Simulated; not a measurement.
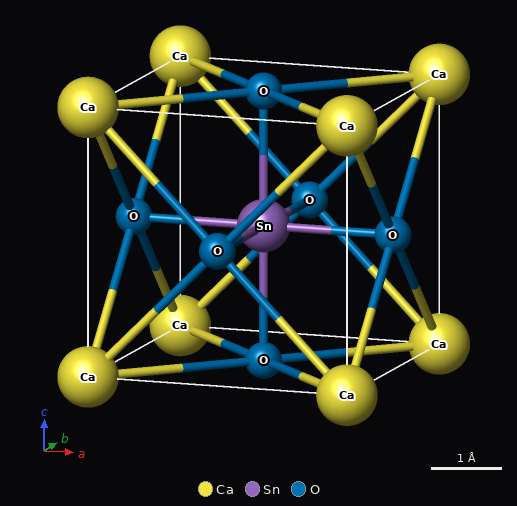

The figure gives a ball-and-stick picture of the atoms, viewed slightly off an axis. The lines enclose the conventional unit cell; boundary atoms appear with their images.

### Count the atoms and give the formula.

CaSnO3. The cell holds 1 Ca, 1 Sn, 3 O, counting shared atoms by their share.

### Determine the space group.

Pm-3m (No. 221), with Ca on 1a, Sn on 1b and O on 3c.

### Structure type?

Cubic perovskite.

### Which atoms are bonded to Sn?

Each Sn has six O in an octahedral arrangement at about 2.0 Å.

### In how many dimensions do the bonds extend?

The bonds build a three-dimensional framework.

The structure comes from a structure as deposited in the Crystallography Open Database. Earlier steps of the study may have refined or changed the cell and positions. The program was used for an electronic-structure calculation on it.

At this level of theory the cell isn't at rest (compressed, at 10 GPa), so its distances can differ from those at equilibrium, the more so the softer the solid.

Cost: the PBEsol single point behind this (5 atoms in its input) took 3.4 s (wall time) on one thread (processor not recorded). The program was a development build.
